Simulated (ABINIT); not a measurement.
# In (P6_3/mmc) in ABINIT: further runs

The runs below take In through single point, with PW91, WC.

Program: ABINIT 10.8.3 (patched build). These are calculated values, not measurements. Logs are shortened: lines on timing, memory, paths and dates and some standing lists are left out, and cuts for length are marked. The log counts tension as positive stress, the text compression.

### Step 1. The structure

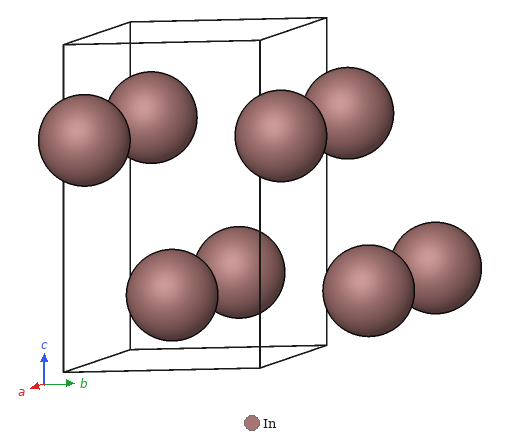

The structure, seen slightly off an axis (indium brown).

This isn't the form of In at room conditions, which is tetragonal.

### Step 2. Single point, PW91

run.abi reads:

```
# Pseudopotentials
pp_dirpath "./"
pseudos "In.GGA_PBE-JTH.xml"

# Structure
acell 6.3031527308 6.3031527309 10.4107713002
rprim
     1.0000000000     0.0000000000     0.0000000000
    -0.5000000000     0.8660254038     0.0000000000
     0.0000000000     0.0000000000     1.0000000000
ntypat 1
znucl 49
natom 2
typat 1 1
xred
     0.6666666667     0.3333333333     0.7500000000
     0.3333333333     0.6666666667     0.2500000000

# Plane-wave basis
ecut 707.496042 eV
pawecutdg 48.0
pawxcdev 0

# k points
kptopt 1
ngkpt 9 9 5
nshiftk 1
shiftk 0.0 0.0 0.0

# Exchange and correlation
ixc -109134

# Bands and occupations
nband 17
occopt 3
tsmear 0.00183747

# SCF cycle
nstep 100
tolvrs 1.0e-9

# Output
iomode 3
prtwf 0
prtden 0
prteig 0
prtebands 0
enunit 1
```

Potentials or basis: JTH PAW PBE v2.0.

On the command line:

```sh
$ abinit run.abi > log 2>&1
```

run.abo:

```text
.Version 10.8.3 of ABINIT
 Symmetries : space group P6_3/m m c (#194); Bravais hP (primitive hexag.)
================================================================================
 Values of the parameters that define the memory need of the present run
     intxc =       0    ionmov =       0      iscf =      17    lmnmax =      18
     lnmax =       6     mgfft =      48  mpssoang =       3    mqgrid =    3247
     natom =       2  nloc_mem =       2    nspden =       1   nspinor =       1
    nsppol =       1      nsym =      24    n1xccc =       1    ntypat =       1
    occopt =       3   xclevel =       2
       mpw =        2283          nfft =       43200          nkpt =          36
 PAW method is used; the additional fine FFT grid is defined by:
   mgfftf=        72    nfftf =    115200
================================================================================
================================================================================

--------------------------------------------------------------------------------
------------- Echo of variables that govern the present computation ------------
--------------------------------------------------------------------------------
 -outvars: echo values of preprocessed input variables --------
            acell      6.3031527308E+00  6.3031527309E+00  1.0410771300E+01 Bohr
              amu      1.14820000E+02
             ecut      2.60000000E+01 Hartree
           enunit           1
              ixc     -109134
         kptrlatt        9    0    0      0    9    0      0    0    5
          kptrlen      5.20538565E+01
            natom           2
            nband          17
            ngfft          30      30      48
          ngfftdg          40      40      72
             nkpt          36
            nstep         100
             nsym          24
           ntypat           1
           occopt           3
        pawecutdg      4.80000000E+01 Hartree
         pawxcdev           0
           prtden           0
        prtebands           0
           prteig           0
            prtwf           0
            rprim      1.0000000000E+00  0.0000000000E+00  0.0000000000E+00
                      -5.0000000000E-01  8.6602540380E-01  0.0000000000E+00
                       0.0000000000E+00  0.0000000000E+00  1.0000000000E+00
          spgroup         194
           tolvrs      1.00000000E-09
           tsmear      1.83747000E-03 Hartree
            typat      1  1
           useylm           1
           xangst      1.6677423898E+00  9.6287151776E-01  4.1318571872E+00
                      -1.7639282173E-11  1.9257430355E+00  1.3772857291E+00
            xcart      3.1515763654E+00  1.8195634630E+00  7.8080784752E+00
                      -3.3333412365E-11  3.6391269260E+00  2.6026928251E+00
             xred      6.6666666667E-01  3.3333333333E-01  7.5000000000E-01
                       3.3333333333E-01  6.6666666667E-01  2.5000000000E-01
            znucl       49.00000

================================================================================

 chkinp: Checking input parameters for consistency.

================================================================================
== DATASET  1 ==================================================================

--- !DatasetInfo
iteration_state: {dtset: 1, }
dimensions: {natom: 2, nkpt: 36, mband: 17, nsppol: 1, nspinor: 1, nspden: 1, mpw: 2283, }
cutoff_energies: {ecut:  26.0, pawecutdg:  48.0, }
electrons: {nelect:   2.60000000E+01, charge:   0.00000000E+00, occopt:   3.00000000E+00, tsmear:   1.83747000E-03, }
meta: {optdriver: 0, ionmov: 0, optcell: 0, iscf: 17, paral_kgb: 0, }
...

 Real(R)+Recip(G) space primitive vectors, cartesian coordinates (Bohr,Bohr^-1):
 R(1)=  6.3031527  0.0000000  0.0000000  G(1)=  0.1586508  0.0915971  0.0000000
 R(2)= -3.1515764  5.4586904  0.0000000  G(2)=  0.0000000  0.1831941  0.0000000
 R(3)=  0.0000000  0.0000000 10.4107713  G(3)=  0.0000000  0.0000000  0.0960544
 Unit cell volume ucvol=  3.5820298E+02 bohr^3
 Angles (23,13,12)=  9.00000000E+01  9.00000000E+01  1.20000000E+02 degrees

 Coarse grid specifications (used for wave-functions):

 getcut: wavevector=  0.0000  0.0000  0.0000  ngfft=  30  30  48
         ecut(hartree)=     26.000   => boxcut(ratio)=   2.00866

 Fine grid specifications (used for densities):

 getcut: wavevector=  0.0000  0.0000  0.0000  ngfft=  40  40  72
         ecut(hartree)=     48.000   => boxcut(ratio)=   2.03478

--- Pseudopotential description ------------------------------------------------
- pspini: atom type   1  psp file is ./In.GGA_PBE-JTH.xml
 Pseudopotential format is: paw10
 basis_size (lnmax)=  6 (lmn_size= 18), orbitals=   0   0   1   1   2   2
 Spheres core radius: rc_sph= 2.50644782
 Shapefunction is BESSEL type: shapef(r,l)=aa(1,l)*jl(q(1,l)*r)+aa(2,l)*jl(q(2,l)*r)
 Radius for shape functions =  1.40569481
 Compensation charge density is not taken into account in XC energy/potential

   1.33365723E+03                                ecore*ucvol(ha*bohr**3)
--------------------------------------------------------------------------------

================================================================================

--- !BeginCycle
iteration_state: {dtset: 1, }
solver: {iscf: 17, nstep: 100, nline: 4, wfoptalg: 10, }
tolerances: {tolvrs: 1.00E-09, }
...

     iter   Etot(hartree)      deltaE(h)  residm     nres2
 ETOT  1  -116.11825351785    -1.161E+02 1.566E-01 1.860E+00
 ETOT  2  -116.18800480987    -6.975E-02 1.764E-02 9.304E-01
 ETOT  3  -116.18770233508     3.025E-04 3.200E-03 2.367E-01
 ETOT  4  -116.18761937425     8.296E-05 1.316E-03 3.646E-03
 ETOT  5  -116.18761669963     2.675E-06 3.286E-04 2.152E-05
 ETOT  6  -116.18761676051    -6.088E-08 3.849E-04 5.740E-07
 ETOT  7  -116.18761676274    -2.227E-09 5.746E-05 9.762E-08
 ETOT  8  -116.18761676265     8.460E-11 8.982E-05 1.540E-09
 ETOT  9  -116.18761676267    -1.475E-11 4.442E-05 4.806E-10

 At SCF step    9       nres2   =  4.81E-10 < tolvrs=  1.00E-09 =>converged.

 Cartesian components of stress tensor (hartree/bohr^3)
  sigma(1 1)= -3.43401787E-05  sigma(3 2)=  0.00000000E+00
  sigma(2 2)= -3.43401794E-05  sigma(3 1)=  0.00000000E+00
  sigma(3 3)= -3.12260767E-05  sigma(2 1)=  9.48943683E-14

--- !ResultsGS
iteration_state: {dtset: 1, }
comment   : Summary of ground state results
lattice_vectors:
- [  6.3031527,   0.0000000,   0.0000000, ]
- [ -3.1515764,   5.4586904,   0.0000000, ]
- [  0.0000000,   0.0000000,  10.4107713, ]
lattice_lengths: [   6.30315,    6.30315,   10.41077, ]
lattice_angles: [ 90.000,  90.000, 120.000, ] # degrees, (23, 13, 12)
lattice_volume:   3.5820298E+02
convergence: {deltae: -1.475E-11, res2:  4.806E-10, residm:  4.442E-05, diffor: null, }
etotal    :  -1.16187617E+02
entropy   :   0.00000000E+00
fermie    :   2.10435549E-01
cartesian_stress_tensor: # hartree/bohr^3
- [ -3.43401787E-05,   9.48943683E-14,   0.00000000E+00, ]
- [  9.48943683E-14,  -3.43401794E-05,   0.00000000E+00, ]
- [  0.00000000E+00,   0.00000000E+00,  -3.12260767E-05, ]
pressure_GPa:   9.7978E-01
xred      :
- [  6.6667E-01,   3.3333E-01,   7.5000E-01, In]
- [  3.3333E-01,   6.6667E-01,   2.5000E-01, In]
cartesian_forces: # hartree/bohr
- [ -2.13595112E-29,  -1.23319195E-29,   1.13660297E-31, ]
- [  2.13595112E-29,   1.23319195E-29,  -1.13660297E-31, ]
force_length_stats: {min:   2.46641009E-29, max:   2.46641009E-29, mean:   2.46641009E-29, }
...

 Integrated electronic density in atomic spheres:
 ------------------------------------------------
 Atom  Sphere_radius  Integrated_density
    1        2.50645         11.11571846
    2        2.50645         11.11571846

================================================================================

 ----iterations are completed or convergence reached----

 Mean square residual over all n,k,spin=   15.927E-08; max=  44.424E-06
 reduced coordinates (array xred) for    2 atoms
       0.666666666667      0.333333333333      0.750000000000
       0.333333333333      0.666666666667      0.250000000000
 rms dE/dt=  3.2978E-28; max dE/dt=  5.3853E-28; dE/dt below (all hartree)
    1       0.000000000000      0.000000000000     -0.000000000000
    2      -0.000000000000      0.000000000000      0.000000000000

 cartesian coordinates (angstrom) at end:
    1      1.66774238984995     0.96287151775649     4.13185718718853
    2     -0.00000000001764     1.92574303551298     1.37728572906284

 cartesian forces (hartree/bohr) at end:
    1     -0.00000000000000    -0.00000000000000     0.00000000000000
    2      0.00000000000000     0.00000000000000    -0.00000000000000
 frms,max,avg= 1.4239825E-29 2.1359511E-29   0.000E+00  0.000E+00  0.000E+00 h/b

 cartesian forces (eV/Angstrom) at end:
    1     -0.00000000000000    -0.00000000000000     0.00000000000000
    2      0.00000000000000     0.00000000000000    -0.00000000000000
 frms,max,avg= 7.3224126E-28 1.0983502E-27   0.000E+00  0.000E+00  0.000E+00 e/A
 length scales=  6.303152730800  6.303152730900 10.410771300200 bohr
              =  3.335484779718  3.335484779770  5.509142916251 angstroms
 Fermi (or HOMO) energy (eV) =   5.72624   Average Vxc (eV)= -10.20380
 Eigenvalues (   eV  ) for nkpt=  36  k points:
 kpt#   1, nband= 17, wtk=  0.00247, kpt=  0.0000  0.0000  0.0000 (reduced coord)
  -9.02825   -8.97481   -8.94865   -8.94865   -8.92248   -8.92248   -8.85006   -8.85006
  -8.67186   -8.67186   -3.78447    1.20281    2.33815   14.00714   14.00714   15.82389
  15.88661
 prteigrs : prtvol=0 or 1, do not print more k-points.

--- !EnergyTerms
iteration_state     : {dtset: 1, }
comment             : Components of total free energy in Hartree
kinetic             :  2.79330435327264E+01
hartree             :  3.83063653225569E+01
xc                  : -1.51789176431487E+01
Ewald energy        : -8.65905105060494E+01
psp_core            :  3.72318849063001E+00
local_psp           : -1.06565598038193E+02
PAW spherical_terms :  2.21853273732436E+01
internal            : -1.16187101468234E+02
'-kT*entropy'       : -5.32695935493144E-04
total_energy        : -1.16187634164170E+02
total_energy_eV     : -3.16162659024796E+03
...

--- !EnergyTermsDC
iteration_state     : {dtset: 1, }
comment             : '"Double-counting" decomposition of free energy'
band_energy         : -6.10108115384657E+00
Ewald energy        : -8.65905105060494E+01
psp_core            :  3.72318849063001E+00
xc_dc               : -4.40156922126288E+01
PAW spherical_terms :  1.67970113151613E+01
internal            : -1.16187084066733E+02
'-kT*entropy'       : -5.32695935493144E-04
total_energy_dc     : -1.16187616762669E+02
total_energy_dc_eV  : -3.16162611672900E+03
...

--- !EnergyTermsWithPAWCore
iteration_state     : {dtset: 1, }
comment             : 'Components of total free energy, including PAW core contributions'
Total energy        : -1.17652014316476E+04
Total energy DC     : -1.17652014142461E+04
Total energy (eV)   : -3.20147440418331E+05
Total energy DC (eV): -3.20147439944812E+05
...

 Cartesian components of stress tensor (hartree/bohr^3)
  sigma(1 1)= -3.43401787E-05  sigma(3 2)=  0.00000000E+00
  sigma(2 2)= -3.43401794E-05  sigma(3 1)=  0.00000000E+00
  sigma(3 3)= -3.12260767E-05  sigma(2 1)=  9.48943683E-14

-Cartesian components of stress tensor (GPa)         [Pressure=  9.7978E-01 GPa]
- sigma(1 1)= -1.01032294E+00  sigma(3 2)=  0.00000000E+00
- sigma(2 2)= -1.01032296E+00  sigma(3 1)=  0.00000000E+00
- sigma(3 3)= -9.18702895E-01  sigma(2 1)=  2.79188870E-09

== END DATASET(S) ==============================================================
================================================================================

 -outvars: echo values of variables after computation  --------
            acell      6.3031527308E+00  6.3031527309E+00  1.0410771300E+01 Bohr
           etotal     -1.1618761676E+02
            fcart     -2.1359511170E-29 -1.2331919523E-29  1.1366029699E-31
                       2.1359511170E-29  1.2331919523E-29 -1.1366029699E-31
            rprim      1.0000000000E+00  0.0000000000E+00  0.0000000000E+00
                      -5.0000000000E-01  8.6602540380E-01  0.0000000000E+00
                       0.0000000000E+00  0.0000000000E+00  1.0000000000E+00
           strten     -3.4340178723E-05 -3.4340179424E-05 -3.1226076707E-05
                       0.0000000000E+00  0.0000000000E+00  9.4894368264E-14
           xangst      1.6677423898E+00  9.6287151776E-01  4.1318571872E+00
                      -1.7639282173E-11  1.9257430355E+00  1.3772857291E+00
             xred      6.6666666667E-01  3.3333333333E-01  7.5000000000E-01
                       3.3333333333E-01  6.6666666667E-01  2.5000000000E-01
 Calculation completed.
```

It took 35 s on 1 thread of Intel Xeon Platinum 8375C at 2.90GHz (Ice Lake), shared host; peak memory 0.14 GiB.

What came out:

```
Free energy                                           : -3161.6261 eV
Pressure                                              : 1.0 GPa
Band gap on the k mesh                                : none (metal or under the smearing width)
Valence electrons inside the program's atomic spheres : In 11.12 (radii [1.3264] Å)
```

Levels at points of the mesh, in eV from the Fermi level:
| k point | band 11 | band 12 | band 13 | band 14 | band 15 | band 16 |
| --- | --- | --- | --- | --- | --- | --- |
| (0.00, 0.00, 0.00) | -9.51 | -4.52 | -3.39 | 8.28 | 8.28 | 10.10 |

Caveat: the PAW data sets were made with another functional, which shifts forces and pressure a little.

### Step 3. Single point, WC

Changes to run.abi since step 2:

```diff
@@ -30,3 +30,3 @@
 # Exchange and correlation
-ixc -109134
+ixc 23
```

Potentials or basis: JTH PAW PBE v2.0.

On the command line:

```sh
$ abinit run.abi > log 2>&1
```

It took 31 s on 1 thread of Intel Xeon Platinum 8375C at 2.90GHz (Ice Lake), shared host; peak memory 0.14 GiB.

It converged, with:

```
Free energy                                           : -3160.0819 eV
Pressure                                              : -1.8 GPa
Band gap on the k mesh                                : none (metal or under the smearing width)
Valence electrons inside the program's atomic spheres : In 11.11 (radii [1.3264] Å)
```

Stress tensor (GPa, compression positive):
```
-1.72  0.00  0.00
 0.00 -1.72  0.00
 0.00  0.00 -1.84
```

Levels at points of the mesh, in eV from the Fermi level:
```csv
k point,band 10,band 11,band 12,band 13,band 14,band 15,band 16,band 17
"(0.00, 0.00, 0.00)",-14.28,-9.51,-4.51,-3.40,8.29,8.29,10.11,10.17
```

Caveat: the PAW data sets were made with another functional, which shifts forces and pressure a little.
